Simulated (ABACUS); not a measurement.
Single-point calculation, with input and output: Ru (part 2 of 2)

The same run, continued: Ru (P-1, 2 atoms in the cell); Kohn-Sham DFT of a periodic cell, PBE, PseudoDojo NC SR 0.4.1 PBE standard, no spin polarisation (ABACUS 3.10.1); cutoff 1360.57 eV, 11×11×6 k-mesh, fermi-dirac of 0.05 eV. The structure derives from an entry of the Crystallography Open Database. It belongs to a series of runs on one base structure; here: atoms moved at random by about 0.05 A.

Geometry of the input (Å; fractional positions):
```
2.7058  0.0000  0.0000
-1.3529  2.3433  0.0000
0.0000  0.0000  4.2819
Ru 0.6724  0.3438  0.7452
Ru 0.3216  0.6804  0.2437
```

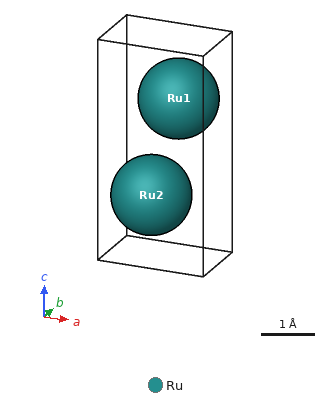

The structure (spheres-only view of the cell of the calculation, seen slightly off an axis; atoms are numbered from 1 in the order of the input).

## The program's output, continued
```
----------------------------------------------------------
 E_KohnSham     -404.3091040422      -5500.9075682490
 E_Harris       -404.3102840596      -5500.9236232089
 E_Fermi        1.7380826739         23.6478279605
----------------------------------------------------------

 LCAO ALGORITHM --------------- ION=   1  ELEC=   7--------------------------------

 Density error is 5.66770828482e-06
----------------------------------------------------------
     Energy           Rydberg                 eV
----------------------------------------------------------
 E_KohnSham     -404.3091040462      -5500.9075683029
 E_Harris       -404.3095953523      -5500.9142528657
 E_Fermi        1.7380733927         23.6477016834
----------------------------------------------------------

 LCAO ALGORITHM --------------- ION=   1  ELEC=   8--------------------------------

 Density error is 1.58322146843e-07
----------------------------------------------------------
     Energy           Rydberg                 eV
----------------------------------------------------------
 E_KohnSham     -404.3091040463      -5500.9075683051
 E_Harris       -404.3091156693      -5500.9077264436
 E_Fermi        1.7380670399         23.6476152482
----------------------------------------------------------

 LCAO ALGORITHM --------------- ION=   1  ELEC=   9--------------------------------

 Density error is 1.65888772443e-08
----------------------------------------------------------
     Energy           Rydberg                 eV
----------------------------------------------------------
 E_KohnSham     -404.3091040465      -5500.9075683067
 E_KS(sigma->0) -404.3084778910      -5500.8990490241
 E_Harris       -404.3091051484      -5500.9075832990
 E_band         -7.4020875317        -100.7105675252
 E_one_elec     -64.7906393094       -881.5218716705
 E_Hartree      56.7448051869        772.0526824415
 E_xc           -68.2888249929       -929.1171296287
 E_Ewald        -327.9731926200      -4462.3042108839
 E_entropy(-TS) -0.0012523110        -0.0170385651
 E_descf        0.0000000000         0.0000000000
 E_exx          0.0000000000         0.0000000000
 E_Fermi        1.7380669055         23.6476134197
----------------------------------------------------------

 charge density convergence is achieved
 final etot is -5500.9075683 eV
 EFERMI = 23.64761342 eV
The vacuum level is 21.813599645 eV

 STATE ENERGY(eV) AND OCCUPATIONS    NSPIN == 1
 1/364 kpoint (Cartesian) = 0.0000 0.0000 0.0000 (767 pws)
       1       -49.4709     0.00275482
       2       -49.2662     0.00275482
       3       -19.9584     0.00275482
       4       -19.0360     0.00275482
       5       -18.9985     0.00275482
       6       -18.8516     0.00275482
       7       -18.8432     0.00275482
       8       -18.8105     0.00275482
       9        15.7427     0.00275482
      10        17.5075     0.00275482
      11        21.0843     0.00275482
      12        21.1582     0.00275482
      13        21.2529     0.00275482
      14        21.7719     0.00275482
      15        21.8645     0.00275482
      16        22.1620     0.00275482
      17        22.4825     0.00275482
      18        24.7048    1.80770e-12
      19        25.0205    3.27652e-15
      20        25.0588    1.52234e-15

 2/364 kpoint (Cartesian) = 0.033598 0.019398 0.0000 (768 pws)
       1       -49.4588     0.00550964
       2       -49.2617     0.00550964
       3       -19.9294     0.00550964
       4       -19.0922     0.00550964
       5       -19.0215     0.00550964
       6       -18.9067     0.00550964
       7       -18.8575     0.00550964
       8       -18.8247     0.00550964
       9        16.0480     0.00550964
      10        17.7402     0.00550964
      11        20.6260     0.00550964
      12        21.3928     0.00550964
      13        21.5507     0.00550964
      14        21.8281     0.00550964
      15        21.8836     0.00550964
      16        22.0027     0.00550964
      17        22.2711     0.00550964
      18        23.2999     0.00550439
      19        24.8771    1.15384e-13
      20        27.1418    2.45885e-33

 3/364 kpoint (Cartesian) = 0.067196 0.038795 0.0000 (759 pws)
       1       -49.4255     0.00550964
       2       -49.2506     0.00550964
       3       -19.8467     0.00550964
       4       -19.2477     0.00550964
       5       -19.0775     0.00550964
       6       -19.0688     0.00550964
       7       -18.8794     0.00550964
       8       -18.8675     0.00550964
       9        16.8661     0.00550964
      10        18.2526     0.00550964
      11        20.0947     0.00550964
      12        20.8670     0.00550964
      13        21.3542     0.00550964
      14        21.8028     0.00550964
      15        22.0974     0.00550964
      16        22.3822     0.00550964
      17        22.4096     0.00550964
      18        22.6489     0.00550964
      19        25.1357    6.54371e-16
      20        29.4418    2.58864e-53

 4/364 kpoint (Cartesian) = 0.10079 0.058193 0.0000 (757 pws)
       1       -49.3790     0.00550964
       2       -49.2387     0.00550964
       3       -19.7231     0.00550964
       4       -19.4523     0.00550964
       5       -19.2779     0.00550964
       6       -19.1424     0.00550964
       7       -18.9386     0.00550964
       8       -18.9113     0.00550964
       9        17.7909     0.00550964
      10        18.3848     0.00550964
      11        19.6818     0.00550964
      12        20.1766     0.00550964
      13        21.3222     0.00550964
      14        21.3299     0.00550964
      15        21.9569     0.00550964
      16        23.1372     0.00550944
      17        23.4128     0.00545976
      18        23.6077     0.00379972
      19        25.3606    7.28309e-18
      20        31.7920    1.00010e-73

 5/364 kpoint (Cartesian) = 0.13439 0.077591 0.0000 (762 pws)
       1       -49.3308     0.00550964
       2       -49.2329     0.00550964
       3       -19.6404     0.00550964
       4       -19.5798     0.00550964
       5       -19.4620     0.00550964
       6       -19.2009     0.00550964
       7       -19.0333     0.00550964
       8       -18.9426     0.00550964
       9        17.8518     0.00550964
      10        18.4234     0.00550964
      11        18.8037     0.00550964
      12        20.9598     0.00550964
      13        20.9637     0.00550964
      14        21.6476     0.00550964
      15        21.7452     0.00550964
      16        24.2520    3.09963e-08
      17        24.6669    7.72148e-12
      18        25.0322    5.18291e-15
      19        25.5020    4.30513e-19
      20        33.1249    2.64469e-85

 6/364 kpoint (Cartesian) = 0.16799 0.096989 0.0000 (758 pws)
       1       -49.2953     0.00550964
       2       -49.2360     0.00550964
       3       -19.7518     0.00550964
       4       -19.5695     0.00550964
       5       -19.4570     0.00550964
       6       -19.2347     0.00550964
       7       -19.1266     0.00550964
       8       -18.9618     0.00550964
       9        17.6066     0.00550964
      10        18.3459     0.00550964
      11        18.4193     0.00550964
      12        20.7668     0.00550964
      13        21.4846     0.00550964
      14        21.6961     0.00550964
      15        22.1213     0.00550964
      16        24.9948    1.09637e-14
      17        25.4600    9.96937e-19
      18        25.5662    1.19267e-19
      19        27.1800    1.14606e-33
      20        30.5459    6.65495e-63

[... levels at 358 further k points ...]

 correction force for each atom along direction 1 is -1.49627e-07
 correction force for each atom along direction 2 is 1.91876e-06
 correction force for each atom along direction 3 is 2.05274e-06
------------------------------------------------------------------------------------------
 TOTAL-FORCE (eV/Angstrom)
------------------------------------------------------------------------------------------
                       Ru1        -0.3411084098         0.0489895227        -0.0865386975
                       Ru2         0.3411084098        -0.0489895227         0.0865386975
------------------------------------------------------------------------------------------

----------------------------------------------------------------
 TOTAL-STRESS (KBAR)
----------------------------------------------------------------
        61.7226946405        10.9370541908         0.5438746007
        10.9370541908        65.8401793216        -0.0723135952
         0.5438746007        -0.0723135952        69.0033327774
----------------------------------------------------------------
 TOTAL-PRESSURE: 65.522069 KBAR

 --------------------------------------------
 !FINAL_ETOT_IS -5500.9075683066794227 eV
 --------------------------------------------
```

## Standard output
```
ABACUS v3.10.1

               Atomic-orbital Based Ab-initio Computation at UStc

%%%%%%%%%%%%%%%%%%%%%%%%%%%%%%%%%%%%%%%%%%%%%%%%%%%%%%%%%%%%%%%%%%%%%%%%%%%%%%%%%%%%%%%%%%%%%%%%%%%%%%%%%
 Warning: the number of valence electrons in pseudopotential > 8 for Ru: [Kr] 4d7 5s1
 Pseudopotentials with additional electrons can yield (more) accurate outcomes, but may be less efficient.
 If you're confident that your chosen pseudopotential is appropriate, you can safely ignore this warning.
%%%%%%%%%%%%%%%%%%%%%%%%%%%%%%%%%%%%%%%%%%%%%%%%%%%%%%%%%%%%%%%%%%%%%%%%%%%%%%%%%%%%%%%%%%%%%%%%%%%%%%%%%

 UNIFORM GRID DIM        : 36 * 36 * 54
 UNIFORM GRID DIM(BIG)   : 9 * 9 * 27
 ---------------------------------------------------------
 Self-consistent calculations for electrons
 ---------------------------------------------------------
 SPIN    KPOINTS         PROCESSORS  THREADS     NBASE
 1       364             4           4           52
 ---------------------------------------------------------
 Use Systematically Improvable Atomic bases
 ---------------------------------------------------------
 ELEMENT ORBITALS        NBASE       NATOM       XC
 Ru      3s2p2d1f-7au    26          2
 ---------------------------------------------------------
 Initial plane wave basis and FFT box
 ---------------------------------------------------------
 -------------------------------------------
 SELF-CONSISTENT :
 -------------------------------------------
 START CHARGE      : atomic
 ITER       ETOT/eV          EDIFF/eV         DRHO
 GE1     -5.49987484e+03   0.00000000e+00   7.8693e-02
 GE2     -5.50080259e+03  -9.27750640e-01   2.3843e-02
 GE3     -5.50090725e+03  -1.04666880e-01   4.8578e-03
 GE4     -5.50090756e+03  -3.02012071e-04   3.2642e-04
 GE5     -5.50090757e+03  -1.16344131e-05   4.0193e-05
 GE6     -5.50090757e+03  -2.33131232e-07   1.6885e-05
 GE7     -5.50090757e+03  -5.39125496e-08   5.6677e-06
 GE8     -5.50090757e+03  -2.15158319e-09   1.5832e-07
 GE9     -5.50090757e+03  -1.58236492e-09   1.6589e-08
----------------------------------------------------------------
 TOTAL-STRESS (KBAR)
----------------------------------------------------------------
        61.7226946405        10.9370541908         0.5438746007
        10.9370541908        65.8401793216        -0.0723135952
         0.5438746007        -0.0723135952        69.0033327774
----------------------------------------------------------------
 TOTAL-PRESSURE: 65.522069 KBAR
```

## File mulliken.txt
```
 0
CALCULATE THE MULLIkEN ANALYSIS FOR EACH ATOM
 Total charge:	32
Decomposed Mulliken populations
0                             Zeta of Ru              Spin 1
s                                      0              1.9928
s                                      1              0.8054
s                                      2             -0.0615
SUM OVER M+Zeta                                       2.7366

pz                                     0              1.9846
px                                     0              1.9871
py                                     0              1.9870
SUM OVER M                                            5.9586
pz                                     1              0.1883
px                                     1              0.1838
py                                     1              0.1843
SUM OVER M                                            0.5564
SUM OVER M+Zeta                                       6.5150

dz^2                                   0              1.2959
dxz                                    0              1.3360
dyz                                    0              1.3364
dx^2-y^2                               0              1.3261
dxy                                    0              1.3237
SUM OVER M                                            6.6182
dz^2                                   1             -0.0101
dxz                                    1             -0.0035
dyz                                    1             -0.0037
dx^2-y^2                               1             -0.0074
dxy                                    1             -0.0075
SUM OVER M                                           -0.0322
SUM OVER M+Zeta                                       6.5860

fz^3                                   0              0.0261
fxz^2                                  0              0.0222
fyz^2                                  0              0.0222
fzx^2-zy^2                             0              0.0232
fxyz                                   0              0.0232
fx^3-3*xy^2                            0              0.0220
f3yx^2-y^3                             0              0.0234
SUM OVER M                                            0.1623
SUM OVER M+Zeta                                       0.1623

SUM OVER M+Zeta+L                                    16.0000

Total Charge on atom:                 Ru             16.0000


1                             Zeta of Ru              Spin 1
s                                      0              1.9928
s                                      1              0.8054
s                                      2             -0.0615
SUM OVER M+Zeta                                       2.7366

pz                                     0              1.9846
px                                     0              1.9871
py                                     0              1.9870
SUM OVER M                                            5.9586
pz                                     1              0.1883
px                                     1              0.1838
py                                     1              0.1843
SUM OVER M                                            0.5564
SUM OVER M+Zeta                                       6.5150

dz^2                                   0              1.2959
dxz                                    0              1.3360
dyz                                    0              1.3364
dx^2-y^2                               0              1.3261
dxy                                    0              1.3237
SUM OVER M                                            6.6182
dz^2                                   1             -0.0101
dxz                                    1             -0.0035
dyz                                    1             -0.0037
dx^2-y^2                               1             -0.0074
dxy                                    1             -0.0075
SUM OVER M                                           -0.0322
SUM OVER M+Zeta                                       6.5860

fz^3                                   0              0.0261
fxz^2                                  0              0.0222
fyz^2                                  0              0.0222
fzx^2-zy^2                             0              0.0232
fxyz                                   0              0.0232
fx^3-3*xy^2                            0              0.0220
f3yx^2-y^3                             0              0.0234
SUM OVER M                                            0.1623
SUM OVER M+Zeta                                       0.1623

SUM OVER M+Zeta+L                                    16.0000

Total Charge on atom:                 Ru             16.0000
```

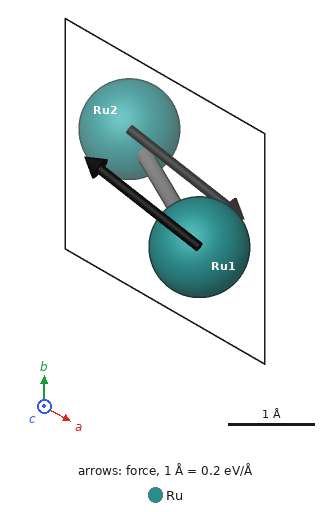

Forces on the atoms as black arrows (ball-and-stick view of the cell of the calculation, along the c axis; atoms are numbered from 1 in the order of the input). The largest act on Ru1, Ru2 (0.36 eV/Å). The geometry is not a stationary point of this energy.

## Results in brief

```json
{"quantity": "outcome", "value": "converged"}
{"quantity": "space group (tolerance 0.01 Å)", "value": "P-1 (2)"}
{"quantity": "electrons treated", "value": "32"}
{"quantity": "free energy", "value": "−5500.9076 eV"}
{"quantity": "Fermi energy", "value": "23.648 eV"}
{"quantity": "gap on the k-point mesh", "value": "none (metallic)"}
{"quantity": "pressure", "value": "6.55 GPa"}
{"quantity": "largest force (length of the vector)", "value": "0.355 eV/Å"}
{"quantity": "hardware", "value": "4 threads of AMD EPYC (Zen 3), 24 GiB of memory available, shared host"}
```

## Remarks

Points of doubt noted for this run: home made orbitals. The cell is under a pressure of 6.6 GPa at this level, so it is not at its volume of zero pressure.
